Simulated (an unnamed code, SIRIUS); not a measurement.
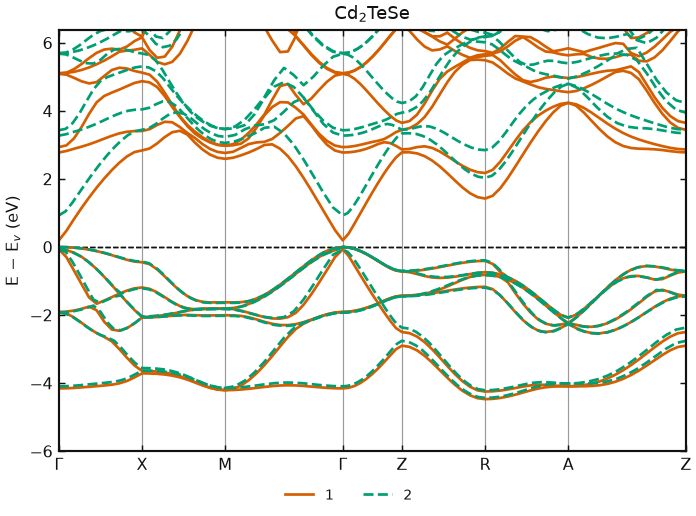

Band structures of Cd$_{2}$TeSe, space group P-4m2 (No. 115), 4 atoms in the cell (a = 4.500 Å, c = 6.326 Å (tetragonal axes)), by two methods on the same cell. Each is counted from its own valence-band top.

### Which curve is which? The methods: r2SCAN (unnamed-code LAPW), LDA (SIRIUS LAPW).

1 is LDA (SIRIUS LAPW); 2 is r2SCAN (unnamed-code LAPW). LDA (SIRIUS LAPW) gives a gap of 0.20 eV along the path and r2SCAN (unnamed-code LAPW) gives a gap of 0.93 eV along the path.

Settings. LDA (SIRIUS LAPW): all-electron FP-LAPW, no spin polarisation, no spin-orbit coupling, 6×6×4 k mesh, Fermi-Dirac smearing of 0.05 eV (SIRIUS 7.12.0). r2SCAN (unnamed-code LAPW): all-electron LAPW, no spin polarisation, no spin-orbit coupling, 6×6×4 k mesh, Fermi-Dirac smearing of 0.05 eV (unnamed code).

The two runs differ in program as well. LDA, GGA and most meta-GGA functionals understate gaps. The cell comes from a database of computed structures, and whether it is the stable form of this composition wasn't checked. Spin-orbit coupling is left out, which matters for Te and Se.

Wall times with 4 atoms in the input: r2SCAN band structure in the unnamed code, 75 s on 2 threads, on Arm Neoverse V1. Time covers all that its run computed. The hosts were shared, and the unnamed code was a development build.
